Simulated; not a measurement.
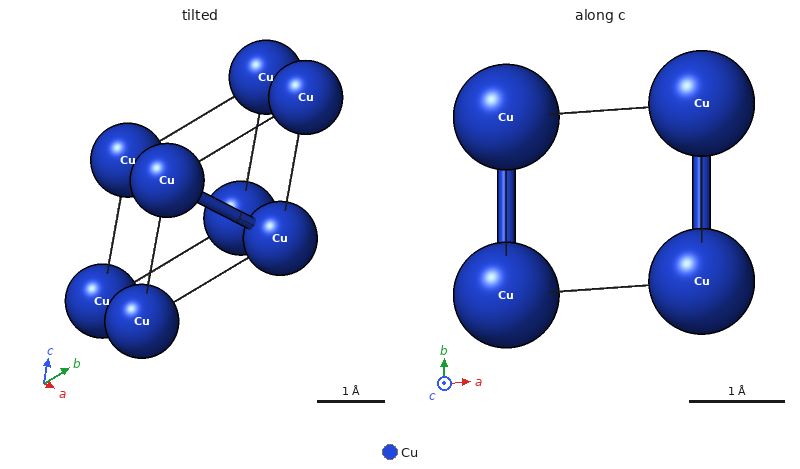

Ball-and-stick drawing of the structure, looking slightly off an axis and along the c axis. Thin lines show the simulation cell, with boundary atoms drawn in all their periodic places.

Here is the input:
```yaml
crystal:
  lattice:
    - [0.0608749745, 1.9690182822, 1.5625709576]
    - [2.0662006556, 0.1628681642, 1.4605777679]
    - [2.0945786373, 1.8954030742, 0.1344901825]
  atoms:
    - { symbol: Cu, position: [0.0, 0.0, 0.0] }
basis:
  ecutwfc: 420
kpoints:
  mp_grid: { grid: [16, 16, 16] }
hamiltonian:
  xc: pbesol
scf:
  occupations: { method: gaussian, width: 0.15 }
output:
  forces: true
  stress: true
  eigenvalues: true
  write_density: true
  write_potential: true
  elf: true
  volumetric_format: npy
```
Run as:
```sh
dft run input.yaml --threads 1 --pin off --max-ram 2560MiB --backend cpu --events-out ev --progress --plain --runs-dir out
```

Run with DFT PBEsol, scalar-relativistic, plane waves, PAW and these settings: plane waves to 420 eV, 16×16×16 k-points, Gaussian smearing of 0.15 eV, no spin polarisation.

**Is it conducting or gapped at this level?**

No gap: in this calculation bands cross the Fermi level.

**State the hydrostatic pressure.**

The computed pressure is 15.0 GPa (compressed: it would expand). The stress isn't hydrostatic: its largest component is 32.6 GPa in size.

The model was built from a structure as deposited in the Crystallography Open Database. The cell was then strained or its atoms displaced on purpose. A calculation with the program used it as input.

At this level of theory the cell isn't at rest (compressed, at 15 GPa), so its distances can differ from those at equilibrium, the more so the softer the solid.

Run time: the PBEsol single point behind this took 13 s (wall time) on one thread of Intel Xeon Platinum 8559C (Emerald Rapids), with a peak memory of 0.64 GiB. The host was shared, so the time is rough. The program was a development build.
